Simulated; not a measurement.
**Hf16HO32: single-point calculation (part 2 of 2)**

The same run, continued: Hf16HO32 (defect cell, 49 atoms in the cell); DFT PBE, scalar-relativistic, plane waves, PAW, spin-polarised; cutoff 420 eV, 2×2×1 k-mesh, Gaussian smearing of 0.05 eV, collinear spins. The structure derives from a Materials Project entry.

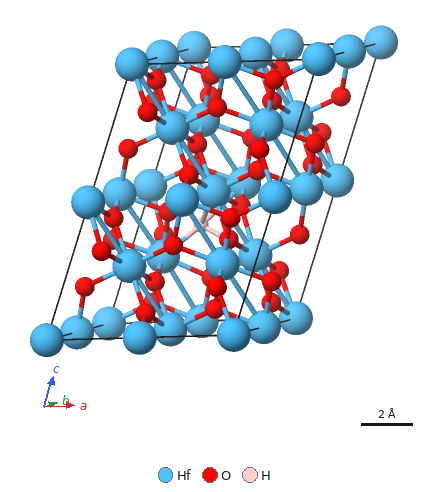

Figure 1. The input geometry (ball-and-stick view of the cell of the calculation, seen at an oblique angle). An atom can appear more than once, as a periodic image.

## The program's output, continued
```
  k-point 0 ↑: bands = ["-47.6308", "-47.6242", "-47.6207", "-47.6041", "-47.5934", "-47.5854", "-47.5826", "-47.5740", "-47.5724", "-47.5717", ... 113 levels left out ..., "2.5669", "2.5687", "2.5696", "2.5699", "2.5723", "2.5730", "2.5736", "2.5741", "2.5763", "2.5789", "2.5796", "2.5806", "2.5811", "2.5816", "2.5833", "2.5844", "2.5860", "2.5864", "2.5877", "2.5883", "2.5887", "2.5899", "2.5907", "2.5917", "2.5919", "2.5936", "2.5948", "2.5966", "2.5971",
      "2.5992", "2.6003", "2.6014", "2.6018", "2.6031", "2.6045", "2.6068", "2.6071", "2.6081", "2.6095", "2.6105", "2.6111", "2.6121", "2.6134", "2.6193", "2.6201", "2.6216", "2.6238", "2.6256", "2.6268", "2.6329", "2.6336", "2.6344", "2.6363", "2.6401", "2.6420", "2.6447", "2.6459", "2.6466", "2.6491", "2.6507", "2.6567", "2.6585", "2.6597", "2.6640", "2.6650", "2.6657", "2.6727", "2.6752", "2.6764",
      "2.6782", "2.6789", "2.6834", "2.6906", "2.6923", "2.6930", "2.6946", "2.6999", "2.7020", "2.7032", "2.7044", "2.7085", "2.7349", "2.7394", "2.7505", "2.7569", "7.1820", "7.3674", "7.4298", "7.4648", "7.6947", "7.9617", "7.9910", "8.0223", "8.1624", "8.3104", "8.3490", "8.3918", "8.3940", "8.4052", "8.4401", "8.6108", "8.6398", "8.6767", "8.8603", "8.8770", "8.9081", "8.9113", "8.9475", "9.0494",
      "9.0550", "9.0778", "9.0871", "9.1016", "9.1148", "9.1514", "9.1779", "9.1856", "9.2078", "9.5080", "9.6286", "9.6957", "9.7970", "9.8369", "9.8423", "9.8575", "9.8808", "9.9006", "9.9140", "10.2054", "10.3248", "10.3348", "10.3462", "10.3747", "10.3824", "10.6641", "10.7475", "10.8037", "10.8133", "10.8318", "10.8456", "10.8636", "10.8727", "10.9005", "10.9107", "10.9339", "10.9527", "10.9749", "10.9972", "11.0136",
      "11.0212", "11.0937", "11.1049", "11.1244", "11.1557", "11.1812", "11.2564", "11.2769", "11.3027", "11.3257", "11.6049", "11.6256", "11.6286", "11.6461", "11.6526", "11.6670", "11.7512", "11.7775", "11.7997", "11.8000", "11.8127", "11.8354", "11.8420", "11.8570", "11.9527", "11.9790", "12.0576", "12.1521", "12.2103", "12.3014", "12.3127", "12.6828", "14.0856", "16.7191", "16.9022", "16.9072", "16.9260", "16.9660", "16.9971", "17.0239",
      "17.2761", "17.4998", "17.5678", "17.9328", "17.9424", "17.9818", "18.0108", "18.0140", "18.0280", "18.1205", "18.2303"]
  k-point 1 ↑: bands = ["-47.6302", "-47.6245", "-47.6209", "-47.6046", "-47.5928", "-47.5849", "-47.5826", "-47.5749", "-47.5736", "-47.5718", ... 113 levels left out ..., "2.5662", "2.5708", "2.5718", "2.5720", "2.5723", "2.5740", "2.5748", "2.5756", "2.5780", "2.5799", "2.5806", "2.5814", "2.5823", "2.5830", "2.5837", "2.5846", "2.5856", "2.5859", "2.5891", "2.5896", "2.5900", "2.5910", "2.5913", "2.5918", "2.5931", "2.5949", "2.5955", "2.5959", "2.5972",
      "2.5981", "2.5999", "2.6016", "2.6021", "2.6027", "2.6061", "2.6082", "2.6086", "2.6088", "2.6102", "2.6116", "2.6130", "2.6136", "2.6157", "2.6169", "2.6221", "2.6244", "2.6251", "2.6266", "2.6303", "2.6312", "2.6324", "2.6341", "2.6347", "2.6361", "2.6374", "2.6411", "2.6420", "2.6443", "2.6446", "2.6473", "2.6502", "2.6560", "2.6586", "2.6602", "2.6621", "2.6635", "2.6671", "2.6683", "2.6707",
      "2.6726", "2.6758", "2.6784", "2.6790", "2.6806", "2.6831", "2.6852", "2.6907", "2.6915", "2.6972", "2.6989", "2.7079", "2.7122", "2.7237", "2.7272", "2.7398", "7.5478", "7.7194", "7.7297", "7.7476", "7.7915", "8.2776", "8.3354", "8.3860", "8.4293", "8.4585", "8.4923", "8.5113", "8.5208", "8.5356", "8.6062", "8.6296", "8.6600", "8.7798", "8.8504", "8.8657", "8.9001", "8.9107", "8.9439", "8.9620",
      "9.0280", "9.0369", "9.0958", "9.1079", "9.1361", "9.1440", "9.1674", "9.1878", "9.2837", "9.3346", "9.3459", "9.3708", "9.3855", "9.3957", "9.6538", "9.7832", "10.0510", "10.0950", "10.1138", "10.1610", "10.2510", "10.2887", "10.3446", "10.3715", "10.4275", "10.4592", "10.5251", "10.5430", "10.5696", "10.6053", "10.6843", "10.7422", "10.7632", "10.8059", "10.8629", "10.8800", "10.8969", "10.9058", "10.9184", "10.9335",
      "11.0108", "11.0273", "11.0811", "11.1048", "11.1618", "11.1725", "11.1930", "11.1981", "11.3848", "11.4264", "11.4756", "11.4901", "11.5029", "11.5502", "11.5774", "11.6038", "11.7411", "11.7601", "11.7731", "11.7775", "11.7917", "11.8147", "11.8609", "11.8785", "11.9125", "11.9383", "11.9760", "12.0229", "12.0572", "12.0732", "12.3337", "12.3565", "14.2109", "17.2188", "17.2668", "17.3096", "17.3181", "17.3450", "17.3634", "17.4295",
      "17.5089", "17.6583", "17.6785", "17.7423", "17.8022", "17.9272", "17.9432", "17.9777", "18.0019", "18.0781", "18.1923"]
  k-point 2 ↑: bands = ["-47.6306", "-47.6240", "-47.6209", "-47.6045", "-47.5929", "-47.5850", "-47.5824", "-47.5747", "-47.5740", "-47.5718", ... 113 levels left out ..., "2.5675", "2.5692", "2.5701", "2.5721", "2.5733", "2.5736", "2.5743", "2.5768", "2.5778", "2.5797", "2.5807", "2.5811", "2.5836", "2.5841", "2.5856", "2.5866", "2.5867", "2.5875", "2.5883", "2.5888", "2.5896", "2.5902", "2.5917", "2.5938", "2.5947", "2.5956", "2.5966", "2.5968", "2.5976",
      "2.5987", "2.6007", "2.6014", "2.6032", "2.6038", "2.6048", "2.6075", "2.6081", "2.6089", "2.6102", "2.6123", "2.6125", "2.6137", "2.6143", "2.6191", "2.6221", "2.6235", "2.6246", "2.6258", "2.6272", "2.6274", "2.6324", "2.6333", "2.6345", "2.6352", "2.6371", "2.6389", "2.6412", "2.6445", "2.6457", "2.6480", "2.6487", "2.6503", "2.6557", "2.6565", "2.6583", "2.6601", "2.6646", "2.6652", "2.6662",
      "2.6727", "2.6732", "2.6788", "2.6810", "2.6832", "2.6850", "2.6888", "2.6925", "2.6982", "2.7015", "2.7073", "2.7092", "2.7122", "2.7199", "2.7268", "2.7323", "7.5912", "7.6906", "7.7056", "7.7518", "7.8368", "8.2790", "8.3064", "8.3859", "8.4228", "8.4592", "8.4883", "8.5112", "8.5277", "8.5362", "8.5692", "8.6417", "8.6959", "8.7619", "8.8112", "8.8603", "8.8849", "8.8958", "8.9360", "8.9695",
      "9.0111", "9.0517", "9.0823", "9.1071", "9.1290", "9.1337", "9.1769", "9.2108", "9.2806", "9.3339", "9.3589", "9.3796", "9.3953", "9.4085", "9.7102", "9.7600", "10.0581", "10.0943", "10.1116", "10.1419", "10.2038", "10.2728", "10.3263", "10.3885", "10.4310", "10.4703", "10.5569", "10.5609", "10.5877", "10.6195", "10.7065", "10.7403", "10.7726", "10.8138", "10.8609", "10.8826", "10.9032", "10.9266", "10.9354", "10.9442",
      "11.0349", "11.0589", "11.1124", "11.1183", "11.1343", "11.1631", "11.1845", "11.1992", "11.4195", "11.4237", "11.4344", "11.4473", "11.5023", "11.5268", "11.5588", "11.6039", "11.7057", "11.7364", "11.7593", "11.7735", "11.7914", "11.8070", "11.8329", "11.9086", "11.9218", "11.9300", "11.9895", "12.0166", "12.0468", "12.0760", "12.3465", "12.3538", "14.1906", "17.1946", "17.2637", "17.2902", "17.3195", "17.3331", "17.3779", "17.4062",
      "17.4988", "17.6983", "17.7075", "17.7799", "17.8647", "17.9404", "17.9637", "17.9751", "18.0283", "18.0807", "18.1510"]
  k-point 3 ↓: bands = ["-47.6302", "-47.6245", "-47.6206", "-47.6041", "-47.5932", "-47.5837", "-47.5825", "-47.5736", "-47.5716", "-47.5705", ... 113 levels left out ..., "2.5693", "2.5705", "2.5717", "2.5727", "2.5745", "2.5749", "2.5763", "2.5781", "2.5792", "2.5800", "2.5821", "2.5833", "2.5837", "2.5841", "2.5848", "2.5860", "2.5864", "2.5879", "2.5881", "2.5884", "2.5906", "2.5920", "2.5928", "2.5932", "2.5945", "2.5951", "2.5960", "2.5970", "2.5978",
      "2.5984", "2.6018", "2.6032", "2.6040", "2.6047", "2.6063", "2.6083", "2.6088", "2.6103", "2.6112", "2.6119", "2.6156", "2.6164", "2.6177", "2.6189", "2.6208", "2.6217", "2.6228", "2.6248", "2.6260", "2.6263", "2.6285", "2.6312", "2.6333", "2.6375", "2.6383", "2.6389", "2.6404", "2.6416", "2.6435", "2.6453", "2.6456", "2.6486", "2.6500", "2.6522", "2.6530", "2.6558", "2.6590", "2.6604", "2.6633",
      "2.6649", "2.6667", "2.6722", "2.6772", "2.6802", "2.6828", "2.6852", "2.6896", "2.6929", "2.6965", "2.7045", "2.7072", "2.7095", "2.7146", "2.7160", "2.7202", "8.2553", "8.3177", "8.3489", "8.4017", "8.4062", "8.4343", "8.4622", "8.4838", "8.4911", "8.5285", "8.5690", "8.6100", "8.6283", "8.6323", "8.6461", "8.6965", "8.7055", "8.7084", "8.8177", "8.8774", "8.8852", "8.9130", "8.9263", "8.9571",
      "9.1654", "9.1860", "9.2260", "9.2637", "9.2761", "9.3088", "9.4133", "9.4718", "9.4955", "9.5725", "9.5880", "9.6358", "9.6546", "9.6597", "9.6926", "9.8102", "9.8206", "9.8258", "9.8367", "9.8481", "9.8715", "9.8827", "9.8916", "9.9146", "9.9203", "9.9269", "9.9734", "9.9966", "10.0252", "10.0705", "10.5221", "10.5983", "10.6674", "10.6933", "10.7115", "10.7469", "10.7907", "10.8070", "10.8419", "10.8538",
      "11.0896", "11.1031", "11.1608", "11.1845", "11.2533", "11.2735", "11.2822", "11.2976", "11.3101", "11.3261", "11.3405", "11.3790", "11.6176", "11.6264", "11.6322", "11.6486", "11.6812", "11.7014", "11.7603", "11.7637", "11.8089", "11.8157", "11.8246", "11.8321", "12.0331", "12.0510", "12.0910", "12.0946", "12.1859", "12.2184", "12.2469", "12.2484", "15.8050", "17.3459", "17.3672", "17.3916", "17.5075", "17.5273", "17.5911", "17.8519",
      "17.9264", "17.9627", "17.9788", "17.9975", "18.0163", "18.0403", "18.0971", "18.2474", "18.3056", "18.3411", "18.3486"]
--- Löwdin populations: 49 sites ---
  site symbol       q [e]    m [muB]
     0     Hf     24.5468     0.0007
     1     Hf     24.5495     0.0002
     2     Hf     24.5480     0.0005
     3     Hf     24.5478    -0.0037
     4     Hf     24.5456    -0.0029
     5     Hf     24.5516     0.0008
     6     Hf     24.5525     0.0048
     7     Hf     24.5492     0.0046
     8     Hf     24.5541     0.0013
     9     Hf     24.5576     0.0086
    10     Hf     24.5477     0.0003
    11     Hf     24.6393     0.1114
    12     Hf     24.5577     0.0088
    13     Hf     24.5639     0.0009
    14     Hf     24.5433     0.0003
    15     Hf     24.5512     0.0010
    16      O      6.6781     0.0000
    17      O      6.6806     0.0002
    18      O      6.6799     0.0000
    19      O      6.6544     0.0931
    20      O      6.6815    -0.0001
    21      O      6.6659     0.0004
    22      O      6.6805     0.0003
    23      O      6.6668     0.0009
    24      O      6.6804     0.0003
    25      O      6.6803     0.0002
    26      O      6.6772     0.0003
    27      O      6.6663     0.0436
    28      O      6.6661     0.0452
    29      O      6.6751     0.0002
    30      O      6.6724     0.0035
    31      O      6.6744     0.0031
    32      O      6.6780     0.0011
    33      O      6.6754     0.0028
    34      O      6.6784     0.0004
    35      O      6.6740     0.0055
    36      O      6.6768     0.0038
    37      O      6.6843     0.0032
    38      O      6.6841     0.0035
    39      O      6.6781     0.0003
    40      O      6.6760     0.0007
    41      O      6.6747     0.0013
    42      O      6.6767    -0.0000
    43      O      6.6719     0.0036
    44      O      6.6765     0.0005
    45      O      6.6697     0.1118
    46      O      6.6745     0.0003
    47      O      6.6759     0.0001
    48      H      0.9775     0.5243
  spilling = 0.002482 (of n_electrons = 609.000000)
--- Band densities, each state counted as filled ---
  window                                       electrons  max residual (eV)  cut levels
  e_range: [-1.24, -0.63]            1.000000 + 0.000000             2.3e-6           0
  e_range: [0.63, 1.24]              0.000000 + 1.000000             1.5e-6           0
  e_range: [-0.83, -0.61]            1.000000 + 0.000000             2.3e-6           0
  e_range: [0.61, 0.95]              0.000000 + 1.000000             1.5e-6           0
```

## Summary

```tsv
quantity	value
outcome	converged
electrons treated	609
free energy	−269797.8940 eV
Fermi energy	14.882 eV
gap on the k-point mesh	1.28 eV
net moment of the cell	1.00 μB
integrated absolute moment	1.06 μB
largest force (length of the vector)	0.018 eV/Å
wall time	5.8 min (CPU time 23 min)
peak memory	5.1 GiB
```

## Remarks

Notes on the run: no lower state was ruled out. Spin–orbit coupling is left out, which matters for Hf.

Hardware: 4 threads of Arm Neoverse N1. The host was shared, and the program was a development build.
